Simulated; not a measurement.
## Single-point calculation of MoTe₂

The run: single-point calculation of MoTe₂ (slab, 6 atoms in the cell). Method and program: DFT PBE+D3(BJ), scalar-relativistic, plane waves, PAW, PAW set soft_1, no spin polarisation.

The structure derives from an entry of the Crystallography Open Database. Figures and captions count atoms from 1; the log counts them from 0 in places.

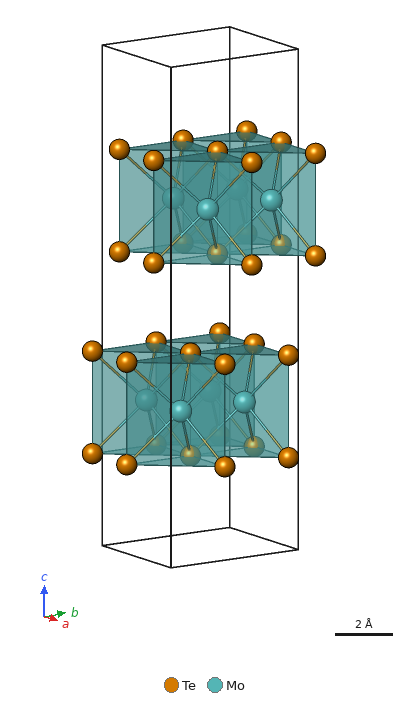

Figure 1. The structure as given in the input (polyhedral view of the 2 × 2 repeat of the cell, with the vacuum cut short, seen slightly off an axis; polyhedra are completed across the faces of the cell). An atom can appear more than once, as a periodic image.

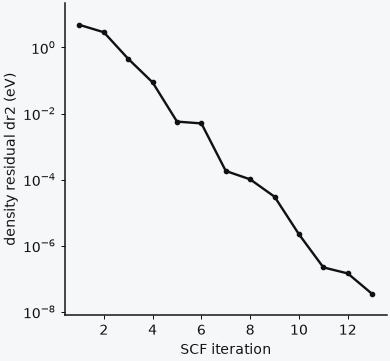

Figure 2. Convergence of the self-consistent field: density residual dr2 against the SCF iteration. The residual falls at every step.

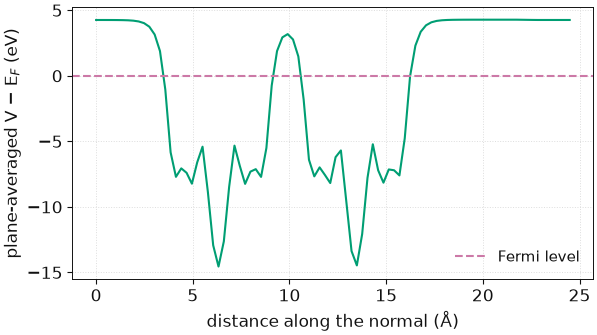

Figure 3. Plane average of the electrostatic potential energy of an electron across the cell, from the Fermi level. The vacuum level lies 4.28 eV above the Fermi level on the upper side and 4.26 eV on the lower.

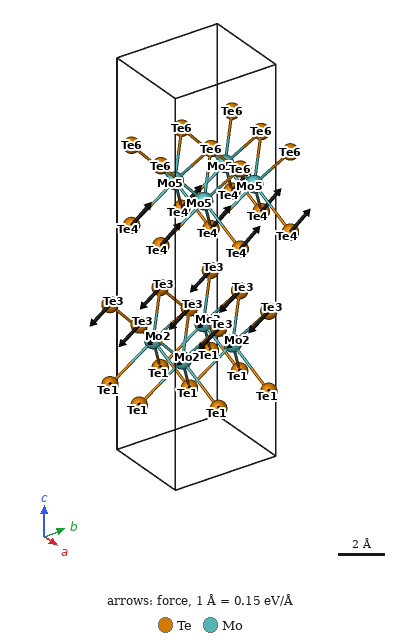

Figure 4. Forces on the atoms as black arrows (ball-and-stick view of the 2 × 2 repeat of the cell, with the vacuum cut short, seen slightly off an axis; bonded neighbours outside the cell are drawn too; atoms are numbered from 1 in the order of the input); the smallest are left out. The largest act on Te3, Te4 (0.20 eV/Å). The geometry is not a stationary point of this energy.

The input and output of the run follow.

Input file
```yaml
crystal:
  lattice:
    - [3.5038816881, 0.0, 0.0]
    - [-1.751940844, 3.0344505538, 0.0]
    - [0.0, 0.0, 24.7677198395]
  atoms:
    - { symbol: Te, position: [0.3333333333, 0.6666666667, 0.1816881017] }
    - { symbol: Mo, position: [0.6666666667, 0.3333333333, 0.2550468917] }
    - { symbol: Te, position: [0.3333333333, 0.6666666667, 0.3284056818] }
    - { symbol: Te, position: [0.5, 1.0, 0.468911147] }
    - { symbol: Mo, position: [0.8333333333, 0.6666666667, 0.5422699371] }
    - { symbol: Te, position: [0.5, 1.0, 0.6156287272] }
basis:
  ecutwfc: 420
kpoints:
  mp_grid: { grid: [9, 9, 1] }
hamiltonian:
  xc: pbe
  pseudopotentials: { kind: paw, paw: { folder: soft_1 } }
  dispersion: d3bj
scf:
  occupations: { method: gaussian, width: 0.05 }
output:
  forces: true
  eigenvalues: true
efield:
  axis: 3
  dipole_correction: true
  ramp_width: 0.04
```

Command:
```bash
dft run input.yaml --threads 2 --pin off --max-ram 6144MiB --backend cpu --events-out ev --progress --plain --runs-dir out
```

Log
```
Engine: dft, aarch64-unknown-linux-gnu
Pseudopotentials: kind: paw
Pseudopotential: Te, paw, valence charge 16, recommended cutoff 420 eV (normal), [file]
Pseudopotential: Mo, paw, valence charge 14, recommended cutoff 420 eV (normal), [file]
Functional definition: PBE
  parameter kappa = 0.804
  parameter beta = 0.06672455060314922
  exchange = pbe_x(kappa = kappa, mu = beta*pi^2/3)
  correlation = pbe_c(beta = beta)
Crystal: 6 atoms, lattice volume = 263.339 Å³
Basis set: ecut = 420 eV, 5141 PW (Γ), exchange–correlation on 48×48×360 points (8 copies of the dense FFT grid, shifted against one another)
Bands: 56, of which v1, the nominal top of the filled ones, is band 46 counted from 1 (45 counted from 0)
Symmetry: 2 space group operations
Space group: Cm (ITA 8), of the structure as read, at distance tolerance 6.4e-5 Å
k-points: 25 of 81 (time reversal used)
Non-local potential: Te, projectors of the file, l = 0: 2, l = 1: 2, l = 2: 2, l = 3: 1
Non-local potential: Mo, projectors of the file, l = 0: 3, l = 1: 2, l = 2: 2, l = 3: 1
PAW form: soft (Blöchl's): semilocal exchange-correlation on the pseudo side does not see the compensation charge
PAW one-centre angular grid: Te, 590 points (default); XC on 64 Gauss nodes
PAW one-centre angular grid: Mo, 590 points (default); XC on 64 Gauss nodes
Initial density: superposition of atomic densities (neutral atoms: chi_scale 0, normalization atom)
Initial wavefunctions: pseudopotential atomic-orbital guess
Functional: x = pbe(κ = 0.804, μ = 0.2195149727645171), c = pbe(β = 0.06672455060314922)
SCF iter   1: F=—  HF=-37837.820071 eV  |F-HF|=—  |Δ(HF+E_count)|=         —  Δρ=3.68e-2  dr2=4.83e0  ethr=3.10e-3  p=-0.000 e·Å  D=-8.90e-8 V/Å  ΔV_dip=0.00 eV  dr2_dipole=1.70e-5  V_vac-E_F(+/−)=4.98/4.98 eV  ⟨swp⟩=11.3  Hψ=6611  notcnv=0
efield: sawtooth ramp at fractional position 0.8787 (placed from the atoms, in the widest stretch of the axis that holds none; the zero of the levels goes with the place), width 0.0400; the density the first Hamiltonian is built on has a dipole p = -0.000 e·Å; the dipole correction subtracts the counter field D = -8.90e-8 V/Å, which shifts the + side's vacuum level by +0.00 eV against the − side's; the planar-averaged density in the ramp window peaks in size at 5.7e-7 e/Å³
preconditioner: auto → Resta (q_TF=auto, 2.290 Å⁻¹)  ε∞=4.2  [insulator: Δε(μ)=1.147 eV  Ē_g=7.691 eV  σ=0.050 eV  W_gap=1.00  n_scr=60 (ndim 8)  ℏωp=13.7 eV  f_vac=0.421  D(μ)=0.00/eV (n_scr^D=0)  ε∞_Penn≈4.2  vacuum switching on, ρ_ref=4.3e-3 e/Å³]
SCF iter   2: F=—  HF=-37836.934719 eV  |F-HF|=—  |Δ(HF+E_count)|=   8.85e-1  Δρ=1.63e-2  dr2=2.89e0  ethr=3.10e-3  p=-0.001 e·Å  D=-5.84e-4 V/Å  ΔV_dip=0.01 eV  dr2_dipole=1.11e-6  V_vac-E_F(+/−)=5.33/5.31 eV  ⟨swp⟩=3.0  Hψ=2563  notcnv=0  defer=74
SCF iter   3: F=—  HF=-37836.642954 eV  |F-HF|=—  |Δ(HF+E_count)|=   2.92e-1  Δρ=1.19e-2  dr2=4.53e-1  ethr=3.10e-3  p=-0.001 e·Å  D=-4.64e-4 V/Å  ΔV_dip=0.01 eV  dr2_dipole=3.42e-6  V_vac-E_F(+/−)=4.60/4.59 eV  ⟨swp⟩=2.6  Hψ=1802  notcnv=0  defer=74
SCF iter   4: F=—  HF=-37836.570066 eV  |F-HF|=—  |Δ(HF+E_count)|=   7.29e-2  Δρ=5.16e-3  dr2=8.76e-2  ethr=4.92e-4  p=-0.001 e·Å  D=-7.12e-4 V/Å  ΔV_dip=0.02 eV  dr2_dipole=3.58e-8  V_vac-E_F(+/−)=4.51/4.50 eV  ⟨swp⟩=2.0  Hψ=1880  notcnv=0  defer=74
SCF iter   5: F=—  HF=-37836.553925 eV  |F-HF|=—  |Δ(HF+E_count)|=   1.61e-2  Δρ=1.03e-3  dr2=5.71e-3  ethr=9.52e-5  p=-0.001 e·Å  D=-6.86e-4 V/Å  ΔV_dip=0.02 eV  dr2_dipole=3.95e-6  V_vac-E_F(+/−)=4.36/4.34 eV  ⟨swp⟩=2.0  Hψ=1902  notcnv=0  defer=74
SCF iter   6: F=—  HF=-37836.553737 eV  |F-HF|=—  |Δ(HF+E_count)|=   1.88e-4  Δρ=4.07e-4  dr2=5.03e-3  ethr=6.21e-6  p=-0.002 e·Å  D=-1.07e-3 V/Å  ΔV_dip=0.03 eV  dr2_dipole=1.22e-5  V_vac-E_F(+/−)=4.35/4.32 eV  ⟨swp⟩=2.2  Hψ=1728  notcnv=0  defer=74
SCF iter   7: F=—  HF=-37836.553533 eV  |F-HF|=—  |Δ(HF+E_count)|=   2.05e-4  Δρ=1.72e-4  dr2=1.83e-4  ethr=5.47e-6  p=-0.001 e·Å  D=-7.76e-4 V/Å  ΔV_dip=0.02 eV  dr2_dipole=8.72e-7  V_vac-E_F(+/−)=4.30/4.28 eV  ⟨swp⟩=2.0  Hψ=1489  notcnv=0  defer=74
SCF iter   8: F=—  HF=-37836.553525 eV  |F-HF|=—  |Δ(HF+E_count)|=   7.83e-6  Δρ=1.05e-4  dr2=1.02e-4  ethr=1.99e-7  p=-0.002 e·Å  D=-1.13e-3 V/Å  ΔV_dip=0.03 eV  dr2_dipole=1.76e-5  V_vac-E_F(+/−)=4.29/4.26 eV  ⟨swp⟩=2.8  Hψ=2064  notcnv=0  defer=74
SCF iter   9: F=—  HF=-37836.553524 eV  |F-HF|=—  |Δ(HF+E_count)|=   3.29e-7  Δρ=6.54e-5  dr2=3.04e-5  ethr=1.11e-7  p=-0.001 e·Å  D=-7.05e-4 V/Å  ΔV_dip=0.02 eV  dr2_dipole=3.74e-6  V_vac-E_F(+/−)=4.28/4.26 eV  ⟨swp⟩=2.0  Hψ=1546  notcnv=0  defer=74
SCF iter  10: F=—  HF=-37836.553565 eV  |F-HF|=—  |Δ(HF+E_count)|=   4.08e-5  Δρ=2.12e-5  dr2=2.22e-6  ethr=3.31e-8  p=-0.001 e·Å  D=-8.15e-4 V/Å  ΔV_dip=0.02 eV  dr2_dipole=9.11e-8  V_vac-E_F(+/−)=4.28/4.26 eV  ⟨swp⟩=2.0  Hψ=1471  notcnv=0  defer=74
SCF iter  11: F=—  HF=-37836.553565 eV  |F-HF|=—  |Δ(HF+E_count)|=   1.46e-7  Δρ=5.87e-6  dr2=2.21e-7  ethr=2.41e-9  p=-0.001 e·Å  D=-8.22e-4 V/Å  ΔV_dip=0.02 eV  dr2_dipole=2.48e-8  V_vac-E_F(+/−)=4.28/4.26 eV  ⟨swp⟩=2.1  Hψ=1847  notcnv=0  defer=74
SCF iter  12: F=—  HF=-37836.553565 eV  |F-HF|=—  |Δ(HF+E_count)|=   1.83e-8  Δρ=3.43e-6  dr2=1.45e-7  ethr=1.09e-10  p=-0.001 e·Å  D=-8.52e-4 V/Å  ΔV_dip=0.02 eV  dr2_dipole=4.96e-8  V_vac-E_F(+/−)=4.28/4.26 eV  ⟨swp⟩=14.8  Hψ=6329  notcnv=0
SCF iter  13: F=-37836.553565 eV  HF=-37836.553565 eV  |F-HF|=3.28e-8  |Δ(HF+E_count)|=   9.71e-9  Δρ=1.68e-6  dr2=3.48e-8  ethr=1.09e-10  p=-0.001 e·Å  D=-8.29e-4 V/Å  ΔV_dip=0.02 eV  dr2_dipole=3.70e-9  V_vac-E_F(+/−)=4.28/4.26 eV  ⟨swp⟩=4.4  Hψ=4204  notcnv=0
SCF 1 converged in 13 iterations: F = -37836.553565 eV  dr2 = 3.48e-8
  greatest PAW one-centre occupation: 0.999 electrons in one spin orbital (limit 2), on the Mo atom at site 1 (counted from 0), in its partial waves of l = 0
SCF converged after 13 iterations
Free energy (F): -37836.553565 eV
Harris-Foulkes:  -37836.553565 eV  (|F-HF|=3.28e-8)
Internal energy: -37836.553565 eV  (E = F + TS)
E sigma→0 (E₀):  -37836.553565 eV
Fermi energy:    5.492159 eV
Dipole field:    D = -0.000900 V/Å  (p = -0.001310 e·Å, saw-weighted, corrected)
Work function:   Φ+ = 4.2809 eV   Φ− = 4.2586 eV
Levels:          The Fermi level and band energies are counted from a zero that moves with the ramp; work functions are not
--- Per-component energies (eV) ---
  E_band       = -1822.850051
  E_kinetic    = 1536.591543
  E_local      = -70502.811261  (includes V_loc(G=0)·N_el)
  E_nonlocal   = 565.229864
  E_hartree    = 34667.287432
  E_xc         = -842.465347
  E_vxc        = -847.528837  (∫ρ·V_xc dr)
  E_paw        = -25112.380821  (= ΣΔE_a)
  E_vpaw       = -1908.921747  (= ΣTr[D̂ρ^β])
  E_aug_tail   = 0.000465  (compensation charges beyond the density's cutoff)
  E_efield     = 0.000001  (sawtooth field / dipole correction)
  E_vefield    = 0.000001  (∫n·V_field dr)
  E_ewald      = 21854.783578
  E_disp       = -2.789019  (pairwise vdW)
  E_smearing   = -0.000000  (= −TS)
  E_closure    = -0.000000  (closes the sum)
  Σ components = -37836.553565   (vs F -37836.553565, Δ=0.00e0)
--- Forces (eV/Å), atoms counted from 1 ---
  atom   1  Te     0.00000000     0.00660323     0.01804408
  atom   2  Mo    -0.00000000    -0.04190998    -0.02956717
  atom   3  Te    -0.00000000    -0.14527923    -0.13693011
  atom   4  Te     0.00000000     0.14209161     0.14616674
  atom   5  Mo     0.00000000     0.03965897     0.01330651
  atom   6  Te    -0.00000000    -0.00116493    -0.01100470
  max |Σ_I F_I| component: 1.53e-5 eV/Å
--- Band table (eV; the first three rows and the last of 25) ---
  k-point 0: bands = ["-55.7327", "-55.7147", "-31.6229", "-31.6209", "-31.6113", "-31.6108", "-31.6053", "-31.6030", "-31.5923", "-31.5922", "-31.5582", "-31.5552", "-31.5408", "-31.5407", "-31.5400", "-31.5391", "-31.5363", "-31.5215", "-31.5206", "-31.5196", "-31.5187", "-31.4994", "-29.9050", "-29.8863", "-29.7368", "-29.7351", "-29.7186", "-29.7179", "-7.8868", "-7.7275", "-6.9841", "-6.7624", "-0.5123", "0.1264", "2.4590", "3.3222", "3.3234", "3.3404", "3.3415", "3.6069", "4.0966", "4.0976", "4.1164", "4.1170", "4.2052", "4.9102", "8.0535", "8.0857", "8.1232", "8.1516", "8.3489", "8.3647", "8.3982", "8.4343", "9.1124", "9.3226"]
  k-point 1: bands = ["-55.7316", "-55.7135", "-31.6201", "-31.6198", "-31.6126", "-31.6087", "-31.6044", "-31.6000", "-31.5940", "-31.5896", "-31.5594", "-31.5560", "-31.5434", "-31.5413", "-31.5407", "-31.5399", "-31.5356", "-31.5242", "-31.5210", "-31.5184", "-31.5174", "-31.4981", "-29.8967", "-29.8780", "-29.7538", "-29.7383", "-29.7349", "-29.7218", "-7.7119", "-7.5529", "-6.8566", "-6.6416", "-0.3237", "0.3133", "2.3334", "2.9356", "2.9628", "3.1784", "3.4648", "3.4863", "3.8723", "3.8964", "3.9936", "4.2343", "4.2739", "4.8857", "7.4003", "7.4889", "7.5121", "7.6429", "7.9303", "8.0759", "8.2061", "8.3081", "9.3528", "9.5565"]
  k-point 2: bands = ["-55.7287", "-55.7106", "-31.6179", "-31.6169", "-31.6130", "-31.6043", "-31.6022", "-31.5970", "-31.5926", "-31.5830", "-31.5631", "-31.5580", "-31.5492", "-31.5432", "-31.5430", "-31.5419", "-31.5331", "-31.5299", "-31.5220", "-31.5153", "-31.5141", "-31.4948", "-29.8757", "-29.8571", "-29.7968", "-29.7777", "-29.7463", "-29.7299", "-7.2158", "-7.0592", "-6.4958", "-6.3020", "0.1590", "0.7647", "1.8905", "1.9829", "2.0457", "2.3552", "3.3848", "3.4190", "3.5648", "3.8461", "3.8774", "4.0208", "4.1170", "4.4162", "6.4226", "6.6769", "7.0531", "7.2364", "7.3805", "7.3989", "8.3723", "8.5532", "9.9053", "10.1093"]
  k-point 24: bands = ["-55.7240", "-55.7059", "-31.6265", "-31.6095", "-31.6061", "-31.6017", "-31.5963", "-31.5902", "-31.5871", "-31.5778", "-31.5694", "-31.5637", "-31.5516", "-31.5510", "-31.5459", "-31.5448", "-31.5307", "-31.5292", "-31.5258", "-31.5113", "-31.5090", "-31.4894", "-29.8474", "-29.8418", "-29.8310", "-29.8232", "-29.7786", "-29.7596", "-6.1628", "-6.0050", "-5.7370", "-5.5817", "0.3674", "0.5017", "0.9895", "1.0879", "1.2971", "1.8337", "1.9829", "2.2413", "2.6469", "2.6895", "3.4363", "3.9252", "4.5229", "4.5658", "6.0236", "6.4624", "6.7066", "6.7357", "6.8893", "7.2067", "8.3113", "8.7871", "10.5740", "11.0131"]
```

Key numbers

- outcome: converged
- electrons treated: 92
- free energy: −37836.5536 eV
- vacuum level above the Fermi level, top face: 4.28 eV
- vacuum level above the Fermi level, bottom face: 4.26 eV
- Fermi energy: 5.492 eV
- gap on the k-point mesh: 1.06 eV
- vacuum level above the Fermi level (upper face): 4.28 eV
- largest force (length of the vector): 0.204 eV/Å
- hardware: 2 threads of Arm Neoverse V2, 24 GiB of memory available, shared host
- wall time: 26 s (CPU time 51 s)
- peak memory: 0.62 GiB
